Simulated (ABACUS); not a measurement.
# CaO: geometry relaxation (part 3 of 3)

The same run, continued: CaO (Fm-3m, 2 atoms in the cell); Kohn-Sham DFT of a periodic cell, LDA, PseudoDojo NC SR 0.4.1 LDA standard, no spin polarisation (ABACUS 3.10.1); cutoff 1142.88 eV, 8×8×8 k-mesh, fermi-dirac of 0.05 eV. The structure derives from a Materials Project entry.

Geometry of the input (Å; fractional positions):
```
0.0000  2.4036  2.4036
2.4036  0.0000  2.4036
2.4036  2.4036  0.0000
Ca 0.0000  0.0000  0.0000
O  0.5000  0.5000  0.5000
```

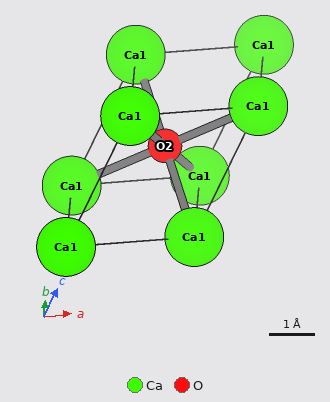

The geometry at step 2 of the log (ball-and-stick view of the cell of the calculation, seen at an oblique angle; atoms are numbered from 1 in the order of the input).

### What the program printed, continued
```
----------------------------------------------------------
 E_KohnSham     -110.6579366836      -1505.5784678204
 E_KS(sigma->0) -110.6579366836      -1505.5784678204
 E_Harris       -110.6577874849      -1505.5764378671
 E_band         -6.0757915277        -82.6653846364
 E_one_elec     -21.2099242729       -288.5758242596
 E_Hartree      19.3170309522        262.8216893921
 E_xc           -23.0433424300       -313.5207580132
 E_Ewald        -85.7217009329       -1166.3035749396
 E_entropy(-TS) -0.0000000000        -0.0000000000
 E_descf        0.0000000000         0.0000000000
 E_exx          0.0000000000         0.0000000000
 E_Fermi        0.7311962970         9.9484359960
----------------------------------------------------------

 charge density convergence is achieved
 final etot is -1505.57846782038 eV
 EFERMI = 9.94843599601 eV

 STATE ENERGY(eV) AND OCCUPATIONS    NSPIN == 1
[... levels at 8 further k points ...]

------------------------------------------------------------------------------------------
 TOTAL-FORCE (eV/Angstrom)
------------------------------------------------------------------------------------------
                       Ca1         0.0000000000         0.0000000000         0.0000000000
                        O1         0.0000000000         0.0000000000         0.0000000000
------------------------------------------------------------------------------------------

----------------------------------------------------------------
 TOTAL-STRESS (KBAR)
----------------------------------------------------------------
        43.1729348015        -0.0000000000         0.0000000000
         0.0000000000        43.1729348015        -0.0000000000
         0.0000000000        -0.0000000000        43.1729348015
----------------------------------------------------------------
 TOTAL-PRESSURE: 43.172935 KBAR

 Largest gradient in force is 0.000000 eV/A.
 Threshold is 0.010000 eV/A.

 Largest gradient in stress is 43.172935 kbar.
 Threshold is 0.200000 kbar.

 Relaxation is not converged yet!
DIRECT COORDINATES
    atom                   x                   y                   z     mag                  vx                  vy                  vz
taud_Ca1            0.0000000000        0.0000000000        0.0000000000  0.0000        0.0000000000        0.0000000000        0.0000000000
taud_O1            0.5000000000        0.5000000000        0.5000000000  0.0000        0.0000000000        0.0000000000        0.0000000000

                          Volume (Bohr^3) = 175.775635
                             Volume (A^3) = 26.047231

 Lattice vectors: (Cartesian coordinate: in unit of a_0)
            +0.000000           +2.352759           +2.352759
            +2.352759           +0.000000           +2.352759
            +2.352759           +2.352759           -0.000000
 Reciprocal vectors: (Cartesian coordinate: in unit of 2 pi/a_0)
            -0.212516           +0.212516           +0.212516
            +0.212516           -0.212516           +0.212516
            +0.212516           +0.212516           -0.212516

 -------------------------------------------
 STEP OF RELAXATION : 3
 -------------------------------------------

[... set-up of the moved cell ...]

 PW ALGORITHM --------------- ION=   3  ELEC=   1--------------------------------
 Notice: Threshold on eigenvalues was too large.
 hsover_error=0.160000 > DRHO=0.000080
 Origin diag ethr = 0.010000
 New diag ethr = 0.000000

 Density error is 0.000127450152
                          Error Threshold = 0.000000498685
----------------------------------------------------------
     Energy           Rydberg                 eV
----------------------------------------------------------
 E_KohnSham     -110.6586669748      -1505.5884039417
 E_Harris       -110.6619689194      -1505.6333292034
 E_Fermi        0.6916823929         9.4108217500
----------------------------------------------------------

[... 3 further cycles ...]
 PW ALGORITHM --------------- ION=   3  ELEC=   5--------------------------------

 Density error is 0.000000002900
                          Error Threshold = 0.000000000693
----------------------------------------------------------
     Energy           Rydberg                 eV
----------------------------------------------------------
 E_KohnSham     -110.6587083238      -1505.5889665234
 E_KS(sigma->0) -110.6587083238      -1505.5889665234
 E_Harris       -110.6589163497      -1505.5917968610
 E_band         -6.5750499940        -89.4581445534
 E_one_elec     -22.5255173400       -306.4753862214
 E_Hartree      19.6990482303        268.0193011087
 E_xc           -23.0034680723       -312.9782395438
 E_Ewald        -84.8287711418       -1154.1546418668
 E_entropy(-TS) -0.0000000000        -0.0000000000
 E_descf        0.0000000000         0.0000000000
 E_exx          0.0000000000         0.0000000000
 E_Fermi        0.6887162364         9.3704651208
----------------------------------------------------------

 charge density convergence is achieved
 final etot is -1505.58896652337 eV
 EFERMI = 9.37046512075 eV

 STATE ENERGY(eV) AND OCCUPATIONS    NSPIN == 1
[... levels at 8 further k points ...]

------------------------------------------------------------------------------------------
 TOTAL-FORCE (eV/Angstrom)
------------------------------------------------------------------------------------------
                       Ca1         0.0000000000         0.0000000000         0.0000000000
                        O1         0.0000000000         0.0000000000         0.0000000000
------------------------------------------------------------------------------------------

----------------------------------------------------------------
 TOTAL-STRESS (KBAR)
----------------------------------------------------------------
        -0.3787777314         0.0000000000        -0.0000000000
         0.0000000000        -0.3787777314        -0.0000000000
         0.0000000000        -0.0000000000        -0.3787777314
----------------------------------------------------------------
 TOTAL-PRESSURE: -0.378778 KBAR

 Largest gradient in force is 0.000000 eV/A.
 Threshold is 0.010000 eV/A.

 Largest gradient in stress is 0.378778 kbar.
 Threshold is 0.200000 kbar.

 Relaxation is not converged yet!
DIRECT COORDINATES
    atom                   x                   y                   z     mag                  vx                  vy                  vz
taud_Ca1            0.0000000000        0.0000000000        0.0000000000  0.0000        0.0000000000        0.0000000000        0.0000000000
taud_O1            0.5000000000        0.5000000000        0.5000000000  0.0000        0.0000000000        0.0000000000        0.0000000000

                          Volume (Bohr^3) = 175.726355
                             Volume (A^3) = 26.039928

 Lattice vectors: (Cartesian coordinate: in unit of a_0)
            -0.000000           +2.352539           +2.352539
            +2.352539           +0.000000           +2.352539
            +2.352539           +2.352539           -0.000000
 Reciprocal vectors: (Cartesian coordinate: in unit of 2 pi/a_0)
            -0.212536           +0.212536           +0.212536
            +0.212536           -0.212536           +0.212536
            +0.212536           +0.212536           -0.212536

 -------------------------------------------
 STEP OF RELAXATION : 4
 -------------------------------------------

[... set-up of the moved cell ...]

 PW ALGORITHM --------------- ION=   4  ELEC=   1--------------------------------
 Notice: Threshold on eigenvalues was too large.
 hsover_error=0.160000 > DRHO=0.000005
 Origin diag ethr = 0.010000
 New diag ethr = 0.000000

 Density error is 0.000005011699
                          Error Threshold = 0.000000031016
----------------------------------------------------------
     Energy           Rydberg                 eV
----------------------------------------------------------
 E_KohnSham     -110.6587072956      -1505.5889525344
 E_Harris       -110.6549860363      -1505.5383222043
 E_Fermi        0.6883844880         9.3659514516
----------------------------------------------------------

[... 2 further cycles ...]
 PW ALGORITHM --------------- ION=   4  ELEC=   4--------------------------------

 Density error is 0.000000003837
                          Error Threshold = 0.000000002752
----------------------------------------------------------
     Energy           Rydberg                 eV
----------------------------------------------------------
 E_KohnSham     -110.6587083690      -1505.5889671383
 E_KS(sigma->0) -110.6587083690      -1505.5889671383
 E_Harris       -110.6585339854      -1505.5865945282
 E_band         -6.5709123705        -89.4018492970
 E_one_elec     -22.5139717122       -306.3182998970
 E_Hartree      19.6958366918        267.9756058866
 E_xc           -23.0038733277       -312.9837533271
 E_Ewald        -84.8367000209       -1154.2625198008
 E_entropy(-TS) -0.0000000000        -0.0000000000
 E_descf        0.0000000000         0.0000000000
 E_exx          0.0000000000         0.0000000000
 E_Fermi        0.6890832017         9.3754579394
----------------------------------------------------------

 charge density convergence is achieved
 final etot is -1505.58896713830 eV
 EFERMI = 9.37545793940 eV

 STATE ENERGY(eV) AND OCCUPATIONS    NSPIN == 1
 1/8 kpoint (Cartesian) = 0.00000 0.00000 0.00000 (2421 pws)
       1     -28.773529       0.003906
       2      -9.708434       0.003906
       3      -9.708434       0.003906
       4      -9.708434       0.003906
       5      -7.159885       0.003906
       6       8.119125       0.003906
       7       8.119125       0.003906
       8       8.119125       0.003906
       9      13.240296       0.000000
      10      14.394674       0.000000
      11      14.394674       0.000000
      12      14.394674       0.000000

 2/8 kpoint (Cartesian) = 0.02657 0.02657 0.02657 (2457 pws)
       1     -28.752500       0.031250
       2     -10.007424       0.031250
       3      -9.718252       0.031250
       4      -9.718252       0.031250
       5      -6.854226       0.031250
       6       7.552544       0.031250
       7       7.879733       0.031250
       8       7.879733       0.031250
       9      13.930309       0.000000
      10      14.358866       0.000000
      11      14.685860       0.000000
      12      14.685860       0.000000

 3/8 kpoint (Cartesian) = 0.05313 0.05313 0.05313 (2442 pws)
       1     -28.701251       0.031250
       2     -10.564908       0.031250
       3      -9.741714       0.031250
       4      -9.741714       0.031250
       5      -6.277860       0.031250
       6       6.477076       0.031250
       7       7.372440       0.031250
       8       7.372440       0.031250
       9      14.447748       0.000000
      10      15.412932       0.000000
      11      15.453617       0.000000
      12      15.453617       0.000000

 4/8 kpoint (Cartesian) = 0.07970 0.07970 0.07970 (2440 pws)
       1     -28.649307       0.031250
       2     -11.007576       0.031250
       3      -9.764840       0.031250
       4      -9.764840       0.031250
       5      -5.811198       0.031250
       6       5.601960       0.031250
       7       6.935986       0.031250
       8       6.935986       0.031250
       9      14.971097       0.000000
      10      16.354235       0.000000
      11      16.354235       0.000000
      12      16.601459       0.000000

 5/8 kpoint (Cartesian) = 0.10627 0.10627 0.10627 (2452 pws)
       1     -28.627582       0.015625
       2     -11.171096       0.015625
       3      -9.774322       0.015625
       4      -9.774322       0.015625
       5      -5.635817       0.015625
       6       5.273043       0.015625
       7       6.770603       0.015625
       8       6.770603       0.015625
       9      15.379327       0.000000
      10      16.779976       0.000000
      11      16.779976       0.000000
      12      16.932812       0.000000

 6/8 kpoint (Cartesian) = 0.00000 0.00000 0.05313 (2461 pws)
       1     -28.745609       0.023438
       2     -10.016163       0.023438
       3      -9.752028       0.023438
       4      -9.752028       0.023438
       5      -6.802499       0.023438
       6       7.210642       0.023438
       7       7.991809       0.023437
       8       7.991809       0.023437
       9      13.808847       0.000000
      10      13.986466       0.000000
      11      15.027430       0.000000
      12      15.027430       0.000000

[... levels at 2 further k points ...]

------------------------------------------------------------------------------------------
 TOTAL-FORCE (eV/Angstrom)
------------------------------------------------------------------------------------------
                       Ca1         0.0000000000         0.0000000000         0.0000000000
                        O1         0.0000000000         0.0000000000         0.0000000000
------------------------------------------------------------------------------------------

----------------------------------------------------------------
 TOTAL-STRESS (KBAR)
----------------------------------------------------------------
         0.0783135413        -0.0000000000         0.0000000000
        -0.0000000000         0.0783135413         0.0000000000
        -0.0000000000         0.0000000000         0.0783135413
----------------------------------------------------------------
 TOTAL-PRESSURE: 0.078314 KBAR

 Largest gradient in force is 0.000000 eV/A.
 Threshold is 0.010000 eV/A.

 Largest gradient in stress is 0.078314 kbar.
 Threshold is 0.200000 kbar.

 Relaxation is converged!

 --------------------------------------------
 !FINAL_ETOT_IS -1505.5889671382974484 eV
 --------------------------------------------
```

### Trajectory as extended XYZ (Å, eV, eV/Å), 4 frames, from step=0 to step=3
```
2
Lattice="0.0000 2.4036 2.4036 2.4036 0.0000 2.4036 2.4036 2.4036 0.0000" Properties=species:S:1:pos:R:3:forces:R:3 step=0 energy=-1505.54790 pressure_GPa=-7.23
Ca    0.0000    0.0000    0.0000    0.0000   0.0000   0.0000
O     2.4036    2.4036    2.4036    0.0000   0.0000   0.0000
2
Lattice="0.0000 2.3283 2.3283 2.3283 0.0000 2.3283 2.3283 2.3283 0.0000" Properties=species:S:1:pos:R:3:forces:R:3 step=1 energy=-1505.57847 pressure_GPa=4.32
Ca    0.0000    0.0000    0.0000    0.0000   0.0000   0.0000
O     2.3283    2.3283    2.3283    0.0000   0.0000   0.0000
2
Lattice="0.0000 2.3528 2.3528 2.3528 0.0000 2.3528 2.3528 2.3528 -0.0000" Properties=species:S:1:pos:R:3:forces:R:3 step=2 energy=-1505.58897 pressure_GPa=-0.04
Ca    0.0000    0.0000    0.0000    0.0000   0.0000   0.0000
O     2.3528    2.3528    2.3528    0.0000   0.0000   0.0000
2
Lattice="-0.0000 2.3525 2.3525 2.3525 0.0000 2.3525 2.3525 2.3525 -0.0000" Properties=species:S:1:pos:R:3:forces:R:3 step=3 energy=-1505.58897 pressure_GPa=0.01
Ca    0.0000    0.0000    0.0000    0.0000   0.0000   0.0000
O     2.3525    2.3525    2.3525    0.0000   0.0000   0.0000
```

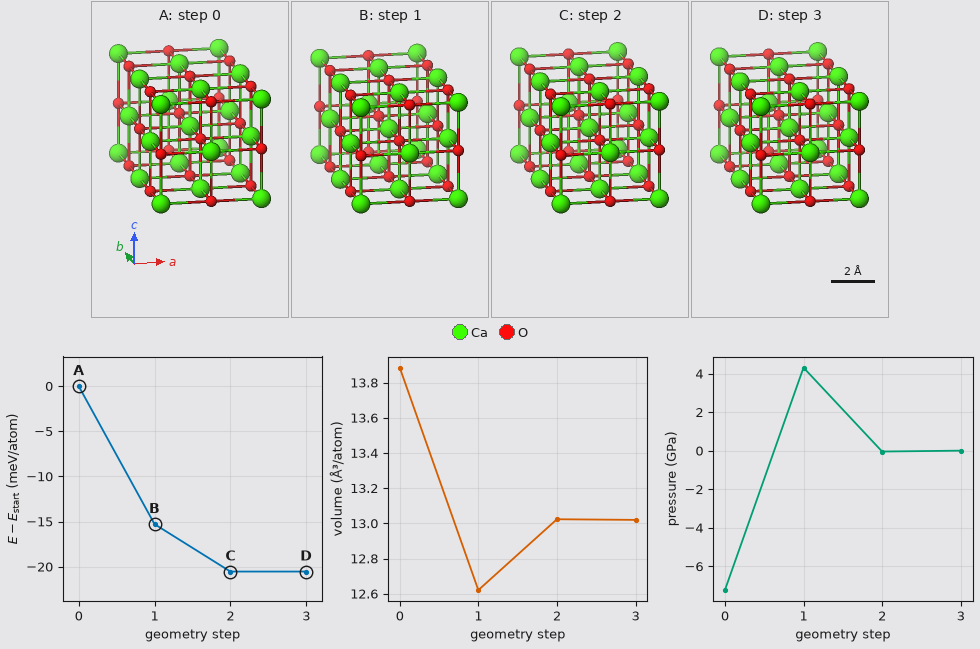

Frames of the relaxation (ball-and-stick view of the cell 4 times as large as that of the calculation, set on its symmetry axes, repeated 1 × 2 × 1, seen slightly off an axis) above the curves, on which the letters mark them (steps are counted from 0).

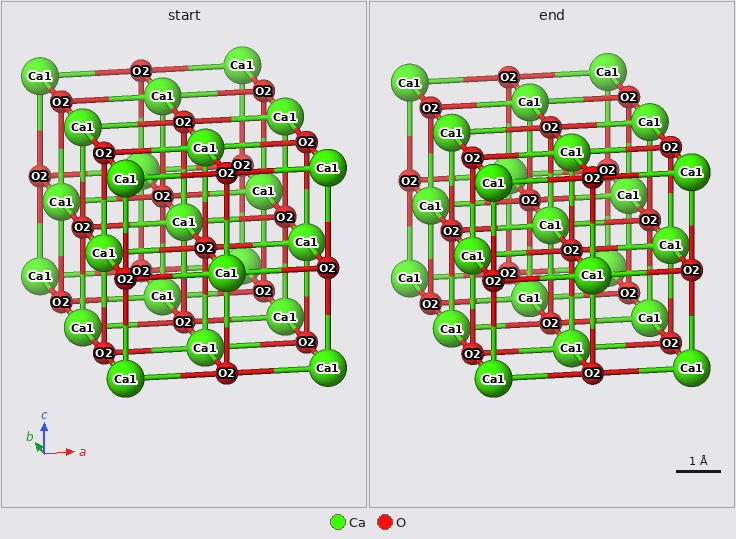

Before (left) and after (right) the relaxation, at one scale (ball-and-stick view of the cell 4 times as large as that of the calculation, set on its symmetry axes, repeated 1 × 2 × 1, seen slightly off an axis). No atom moves by more than 0.005 Å relative to the cell. Cell: a = b = c 4.807 → 4.705 Å (−2.1 %). Volume −6.2 %. Among the contacts that change: Ca1–O2 2.404 → 2.353 Å. The space group stays Fm-3m (No. 225). After 3 geometry steps the energy has fallen by 20.5 meV per atom. All forces vanish by symmetry, so only the cell relaxes. The pressure goes from −7.23 to 0.01 GPa. (Atoms are counted from 1 in the order of the input.)

### Key numbers

```json
{"quantity": "outcome", "value": "converged"}
{"quantity": "space group (tolerance 0.01 Å)", "value": "Fm-3m (225)"}
{"quantity": "electrons treated", "value": "16"}
{"quantity": "free energy", "value": "−1505.5890 eV"}
{"quantity": "Fermi energy", "value": "9.375 eV"}
{"quantity": "gap on the k-point mesh", "value": "3.45 eV"}
{"quantity": "pressure", "value": "0.01 GPa"}
{"quantity": "final volume", "value": "26.04 Å³"}
{"quantity": "largest force (length of the vector) at the end", "value": "under 0.001 eV/Å"}
{"quantity": "final cell", "value": "a = 3.327 Å, b = 3.327 Å, c = 3.327 Å, α = 60.00°, β = 60.00°, γ = 60.00°"}
{"quantity": "hardware", "value": "4 threads of AMD EPYC (Zen 5), 16 GiB of memory available, shared host"}
```
